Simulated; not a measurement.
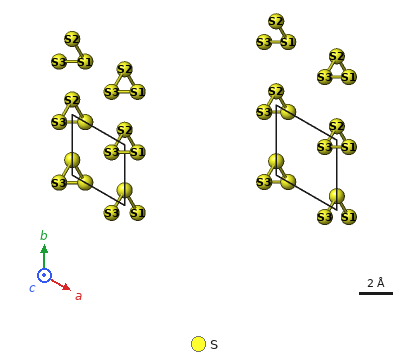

Two geometries of crystalline S (a generated structure, set up in P3_121) (coarse preliminary run), drawn at one scale. One is the start of a relaxation, the other its converged end. A ball-and-stick model of the cell of the calculation, repeated 1 × 2 × 1 with one cell outlined, seen along the c axis.

The calculation used DFT PBEsol, scalar-relativistic, plane waves, PAW. Set-up: plane-wave cutoff 420 eV; k-point mesh 6 × 6 × 4; occupations gaussian; smearing width 0.1 eV; no spin polarisation; cell and atoms relaxed; force threshold 0.05 eV/Å; at most 60 steps.

**Which of the two is the end point?**

The right one is the relaxed one. Case: Se → S on all its sites, cell and atoms relaxed. The largest moves relative to the cell, 0.22 Å, are those of S1, S2 and S3. S3 goes along [1 1 0]. The volume changes by +25.9 %, with a = b 3.703 → 4.282 Å (+15.6 %), c 4.690 → 4.416 Å (−5.8 %). Near-neighbour distances that change, for instance: S1–S2 2.911 → 3.430 Å, S1–S2 (another image) 2.233 → 2.079 Å. The space group stays P3_121 (No. 152). The energy falls by 0.387 eV per cell of the calculation in 7 accepted moves (9 points after the start). The largest force component goes from 1.1 to 0.00086 eV/Å. Pressure: −3.05 GPa at the start and 0.24 GPa at the end. The line search rejected the trial step at point 2 of the run, counted from 0. The SCF was repeated once at an unchanged geometry on a basis and grid sized afresh for the cell, which shifted the energy by 11.8 meV per cell of the calculation at most. The run took 21 s on 1 thread of Arm Neoverse V1, on a shared host, peak memory 0.32 GiB.
